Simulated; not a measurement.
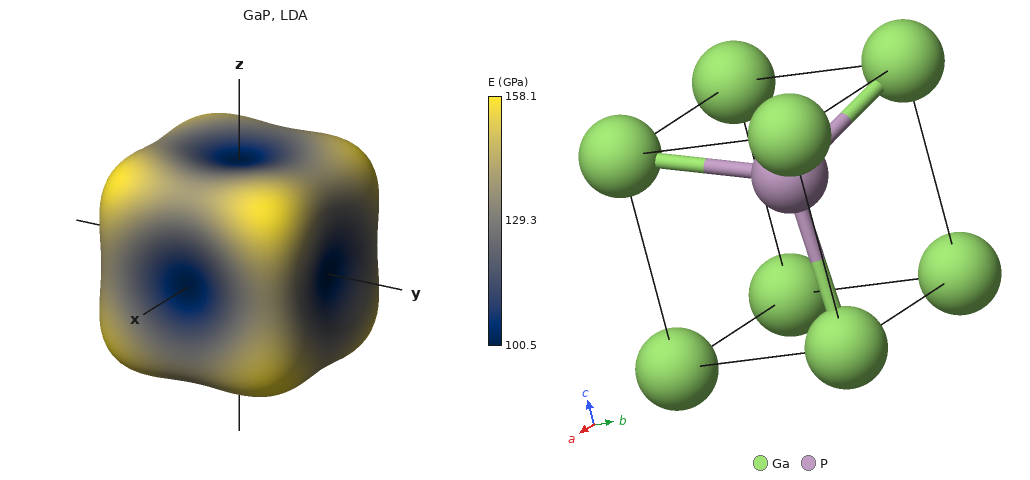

The figure shows the Young's modulus as a surface whose radius and colour give its value in each direction for GaP, space group F-43m (No. 216). The cell is drawn beside the plot.

The given structure:
```
CELL_PARAMETERS angstrom
0.00000 2.72525 2.72525
2.72525 0.00000 2.72525
2.72525 2.72525 0.00000
ATOMIC_POSITIONS crystal
Ga 0.00000 0.00000 0.00000
P 0.75000 0.75000 0.75000
```

How it was computed, with an electronic-structure code: plane-wave DFT, no spin polarisation; elastic constants in Voigt order on the axes of the given cell. Level: LDA.

- k mesh: 6×6×6
- occupations: fixed
- potentials: built-in PAW
- wave cutoff: 420 eV
- density cutoff: 1680 eV
- program settings: xc grid level 1

> How anisotropic is Young's modulus?

Over all directions E runs from 101 to 158 GPa, a ratio of 1.57.

> What is E along the Cartesian axes and along their diagonal?

E is 101 GPa along x, y and z alike, and 158 GPa along the body diagonal x + y + z.

Cost: the LDA elastic-constant run behind this (2 atoms in its input) took 25 s of wall time on 2 threads of Intel Xeon at 2.5 GHz (Skylake/Cascade Lake), with a peak memory of 0.36 GiB. The host was shared, so the time is rough. The program was a development build.
